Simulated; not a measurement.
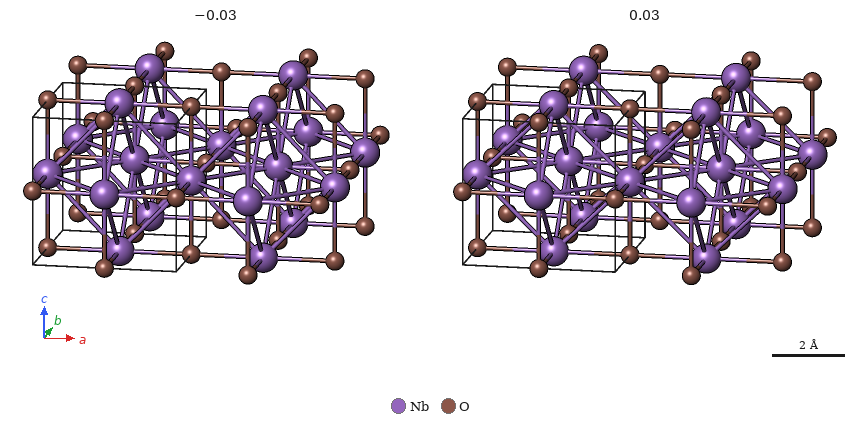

A crystal of NbO (set up in Pm-3m), under uniaxial strain along a (b, c relaxed, atoms fixed by symmetry), with energies (extrapolated to zero smearing) counted from the relaxed crystal, which is the row at zero. The picture shows the first and the last member. The picture is a ball-and-stick view of the cell of the calculation, repeated 2 × 2 × 1 with one cell outlined, seen slightly off an axis.

Computed with an electronic-structure code: DFT r2SCAN, scalar-relativistic, plane waves, PAW. (plane-wave cutoff 500 eV; k-point mesh 8 × 8 × 8; occupations gaussian; smearing width 0.1 eV; no spin polarisation; force threshold 0.008 eV/Å)

```tsv
strain	energy (meV/atom)	a (Å)	b (Å)
−0.03	20.56	4.091	4.239
−0.02	8.78	4.133	4.232
−0.01	2.12	4.175	4.224
0.0	0.00	4.217	4.217
0.01	?	?	?
0.02	7.54	4.302	4.204
0.03	16.23	4.344	4.197
```

> Estimate the missing row from the others, and compare with the calculation.

A parabola through three neighbouring rows (0.0, 0.02, 0.03) gives, with Lagrange weights, (0.3333)(0.00) + (1.0000)(7.54) + (−0.3333)(16.23) = 2.13 meV/atom. The calculation gives 1.97 meV/atom (a = 4.260 Å, b = 4.211 Å). The estimate is 0.16 meV/atom too high. From the first member to the last: Nb–O 2.045 → 2.172 Å, Nb–Nb 2.946 → 3.020 Å, Nb–Nb 2.998 → 2.968 Å.

The whole series:

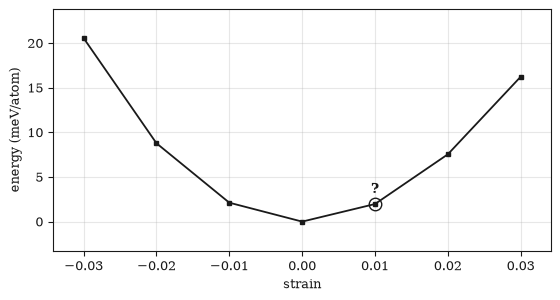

Wall times with 6 atoms in the input, where recorded: r2SCAN single point, 5.1 s; r2SCAN cell relaxation (6 runs), 37 to 41 s each. They ran on one thread of Intel Xeon 6975P-C (Granite Rapids). Launch command: `dft run input.yaml --threads 1 --pin off --max-ram 2560MiB --backend cpu --events-out ev --progress --plain --runs-dir out`. The times give a sense of scale, and aren't a controlled comparison. The hosts were shared with other jobs. The program was a development build.
